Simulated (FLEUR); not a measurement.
# TaC: 7 runs along one coordinate

System: TaC (Fm-3m, 2 atoms in the cell).
Method: Kohn-Sham DFT of a periodic cell, PBEsol, all-electron, no spin polarisation (FLEUR MaX-R8.1 (later development tree)).

The 7 runs differ only in the geometry, by an even scaling of the cell at fixed fractional positions. The structure derives from an entry of the Crystallography Open Database.

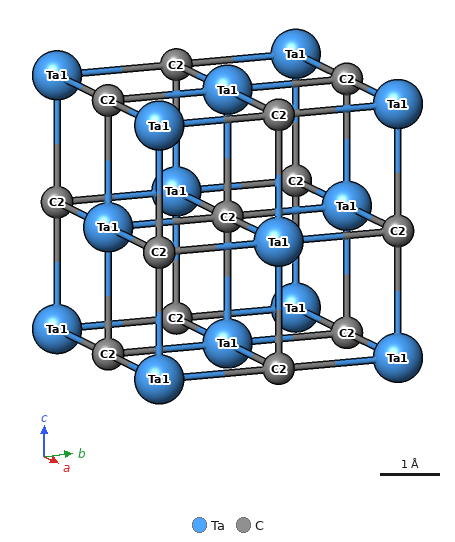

Figure 1. The structure of run 4 (ball-and-stick view of the cell 4 times as large as that of the calculation, set on its symmetry axes, seen slightly off an axis; atoms are numbered from 1 in the order of the input). An atom can appear more than once, as a periodic image.

### Input of run 4
```
<?xml version="1.0" encoding="UTF-8" standalone="no"?>
<fleurInput fleurInputVersion="0.39">
   <comment>
      TaC                                                                                                 
   </comment>
   <calculationSetup>
      <cutoffs Kmax="5.0" Gmax="15.5" GmaxXC="15.5" numbands="0"/>
      <scfLoop itmax="60" minDistance="0.00001" maxIterBroyd="15" imix="Anderson" alpha="0.05" precondParam="0.0" spinf="2.0" sdNocoIR="T"/>
      <coreElectrons ctail="T" frcor="F" kcrel="0" coretail_lmax="0"/>
      <xcFunctional name="PBEs" relativisticCorrections="F"/>
      <magnetism jspins="1"/>
      <soc l_soc="F" theta="0.0" phi="0.0" spav="F"/>
      <expertModes spex="0" secvar="F"/>
      <geometryOptimization l_f="F" forcealpha="1.0" forcemix="BFGS" epsdisp="0.00001" epsforce="0.00001"/>
      <ldaU l_linMix="F" mixParam="0.05" spinf="1.0"/>
   </calculationSetup>
   <cell>
      <bzIntegration valenceElectrons="31.0" mode="hist" fermiSmearingEnergy="0.00183747">
         <kPointListSelection listName="default-1"/>
         <!-- k-points included here -->
         <xi:include xmlns:xi="http://www.w3.org/2001/XInclude" href="kpts.xml"> </xi:include>
      </bzIntegration>
      <!-- symmetry operations included here -->
      <xi:include xmlns:xi="http://www.w3.org/2001/XInclude" href="sym.xml"> </xi:include>
      <bulkLattice scale="1.0">
         <bravaisMatrix>
            <row-1>    0.0000000000000000     4.2008611749857998     4.2008611749857998</row-1>
            <row-2>    4.2008611749857998     0.0000000000000000     4.2008611749857998</row-2>
            <row-3>    4.2008611749857998     4.2008611749857998     0.0000000000000000</row-3>
         </bravaisMatrix>
      </bulkLattice>
   </cell>
   <atomSpecies>
      <species name="Tantalum (Ta)" element="Ta" atomicNumber="73">
         <mtSphere radius="2.33" gridPoints="793" logIncrement="0.017"/>
         <atomicCutoffs lmax="10" lnonsphr="10"/>
         <electronConfig flipSpins="F">
            <coreConfig>(1s1/2) (2s1/2) (2p1/2) (2p3/2) (3s1/2) (3p1/2) (3p3/2) (4s1/2) (3d3/2) (3d5/2) (4p1/2) (4p3/2) (4d3/2) (4d5/2)</coreConfig>
            <valenceConfig>(5s1/2) (5p1/2) (5p3/2) (6s1/2) (4f5/2) (4f7/2) (5d3/2) (5d5/2)</valenceConfig>
            <stateOccupation state="(5d3/2)" spinUp="0.600000" spinDown="0.600000"/>
            <stateOccupation state="(5d5/2)" spinUp="0.900000" spinDown="0.900000"/>
         </electronConfig>
         <energyParameters s="6" p="6" d="5" f="4"/>
         <lo type="SCLO" l="0" n="5" eDeriv="0"/>
         <lo type="SCLO" l="1" n="5" eDeriv="0"/>
         <lo type="SCLO" l="2" n="5" eDeriv="2"/>
         <lo type="SCLO" l="3" n="4" eDeriv="2"/>
      </species>
      <species name="Carbon (C)" element="C" atomicNumber="6">
         <mtSphere radius="1.44" gridPoints="493" logIncrement="0.021"/>
         <atomicCutoffs lmax="8" lnonsphr="8"/>
         <electronConfig flipSpins="F">
            <coreConfig>(1s1/2)</coreConfig>
            <valenceConfig>(2s1/2) (2p1/2) (2p3/2)</valenceConfig>
            <stateOccupation state="(2p1/2)" spinUp="0.333333" spinDown="0.333333"/>
            <stateOccupation state="(2p3/2)" spinUp="0.666667" spinDown="0.666667"/>
         </electronConfig>
         <energyParameters s="2" p="2" d="3" f="4"/>
         <lo type="SCLO" l="0" n="2" eDeriv="2"/>
         <lo type="SCLO" l="1" n="2" eDeriv="2"/>
         <lo type="SCLO" l="2" n="3" eDeriv="2"/>
      </species>
   </atomSpecies>
   <atomGroups>
      <atomGroup species="Tantalum (Ta)">
         <relPos label="                   1">.0000000000 .0000000000 .0000000000</relPos>
         <force calculate="T" relaxXYZ="TTT"/>
      </atomGroup>
      <atomGroup species="Carbon (C)">
         <relPos label="                   2">1.000/2.000 1.000/2.000 1.000/2.000</relPos>
         <force calculate="T" relaxXYZ="TTT"/>
      </atomGroup>
   </atomGroups>
   <output dos="F" band="F" slice="F">
      <checks vchk="F" cdinf="F"/>
      <bandDOS minEnergy="-.5*Htr" maxEnergy="0.5*Htr" sigma="0.015" storeEVData="T"/>
      <vacuumDOS vacdos="F" integ="F" star="F" nstars="0" locx1="0.0" locy1="0.0" locx2="0.0" locy2="0.0" nstm="0" tworkf="0.0"/>
      <unfoldingBand unfoldBand="F" supercellX="1" supercellY="1" supercellZ="1"/>
      <plotting iplot="0" polar="F">
         <plot TwoD="T" vec1="  1.0  0.0  0.0" vec2="  0.0  1.0  0.0" vec3="  0.0  0.0  1.0" zero="  0.0  0.0  0.0" file="plot"/>
      </plotting>
      <chargeDensitySlicing numkpt="0" minEigenval="0.0" maxEigenval="0.0" nnne="0" pallst="F"/>
      <specialOutput eonly="F"/>
      <moessbauerParams electricFieldGradient="T" isomerShift="T" coreHyperfine="T" valenceHyperfine="T"/>
      <magneticCircularDichroism mcd="F" energyLo="-10.0" energyUp="0.0"/>
   </output>
  <!-- We include the file relax.xml here to enable relaxations (see documentation) -->
  <xi:include xmlns:xi="http://www.w3.org/2001/XInclude" href="relax.xml"> <xi:fallback/> </xi:include>
</fleurInput>
```

Command:
```bash
inpgen -f crystal.txt -profile fastHighL; fleur_MPI
```

Lattice vectors (Å) and fractional positions of run 4:
```
   0.000000    2.223000    2.223000
   2.223000    0.000000    2.223000
   2.223000    2.223000    0.000000
Ta  0.000000  0.000000  0.000000
C   0.500000  0.500000  0.500000
```

Run 2 has the same physical settings and fractional positions; its lattice vectors (Å) are:
```
   0.000000    2.192956    2.192956
   2.192956    0.000000    2.192956
   2.192956    2.192956    0.000000
```

### Results, with one run withheld

```csv
run,volume per atom (Å³),"free energy per atom, from the lowest run given (meV)"
1,10.326,39.22
2,10.546,?
3,10.766,2.51
4,10.985,0.00
5,11.205,6.66
6,11.425,21.65
7,11.645,44.05
```

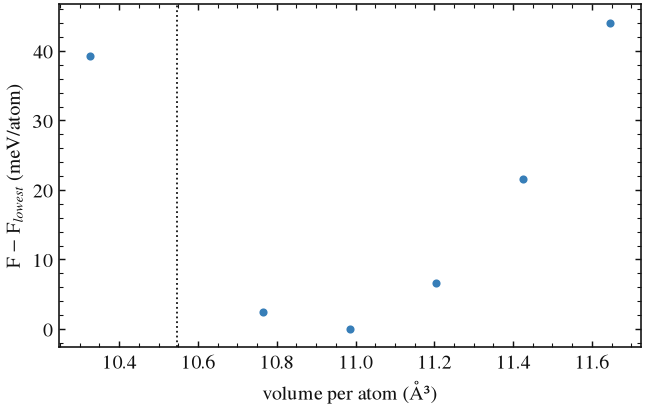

Figure 2. Free energy per atom of the runs given; the dotted line marks run 2.

Fit the runs given and predict run 2.

A cubic polynomial in V^(−2/3) (the Birch–Murnaghan form), fitted to the 6 runs given, misses them by at most 0.02 meV per atom. With x = V^(−2/3) − 0.20164 Å⁻², it reads F = 0.93579 − 1743.3 x + 6.3382e+05 x² + 2.9334e+05 x³ (meV per atom). At run 2 it gives 15.19 meV per atom, and the run itself gives 15.20. The fit has its minimum at 10.932 Å³ per atom, where V d²F/dV² gives 341 GPa: the bulk modulus at this level, since symmetry fixes the shape and the positions.

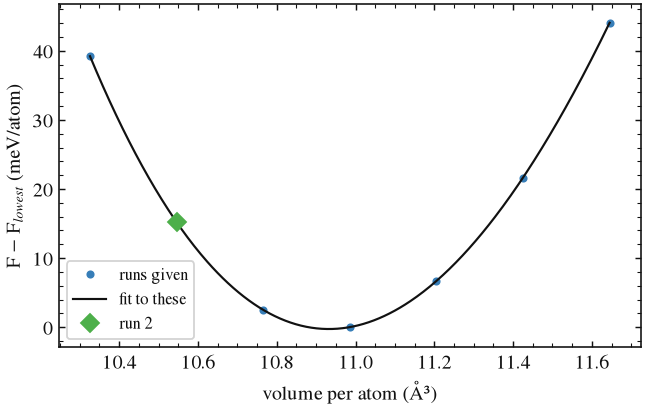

Figure 3. The fit and the withheld run.

### Output (run 2)
```
Welcome to FLEUR        (www.flapw.de)
      MaX-Release 8.1          (www.max-centre.eu)

 ========== k-point set info ==========
 Selected k-point list: default-1
 k-point list type: mesh
 10 x 10 x 10
 Number of k points: 47

 ------------Calculation Setup---------------------------
 Number of MPI-tasks      :            1
 Number of PE/node        :            1
 Number of OMP-threads    :            1
 Most efficient MPI parallelization for:
           1          47
 Additional eigenvalue parallelization possible
 Number of basis functions:          367
 Approximate size of matrices (H+S) per k-point:         0.002 GB
 --------------------------------------------------------

 Iteration:     1   Distance:      26.54776422 me/bohr^3

 Iteration:     2   Distance:      22.65882195 me/bohr^3

 Iteration:     3   Distance:       8.37426139 me/bohr^3

 Iteration:     4   Distance:       6.40308477 me/bohr^3

 Iteration:     5   Distance:       3.73005908 me/bohr^3

 Iteration:     6   Distance:       1.33631063 me/bohr^3

 Iteration:     7   Distance:       0.36159096 me/bohr^3

 Iteration:     8   Distance:       0.05735480 me/bohr^3

 Iteration:     9   Distance:       0.04679765 me/bohr^3

 Iteration:    10   Distance:       0.00989274 me/bohr^3

 Iteration:    11   Distance:       0.00792337 me/bohr^3

 Iteration:    12   Distance:       0.00082220 me/bohr^3

 Iteration:    13   Distance:       0.00016743 me/bohr^3

 Iteration:    14   Distance:       0.00006141 me/bohr^3

 Iteration:    15   Distance:       0.00000382 me/bohr^3

 ********************************************************************
 Run finished successfully
 Stop message:
   all done
 ********************************************************************
```

Notes: Spin–orbit coupling is left out, which matters for Ta.

Wall times with 2 atoms in the input: PBEsol single point, 25 s; PBEsol equation of state (6 runs), 23 to 28 s each. They ran on one thread of Intel Xeon 6975P-C (Granite Rapids). This isn't a like-for-like benchmark. The hosts were shared with other jobs.
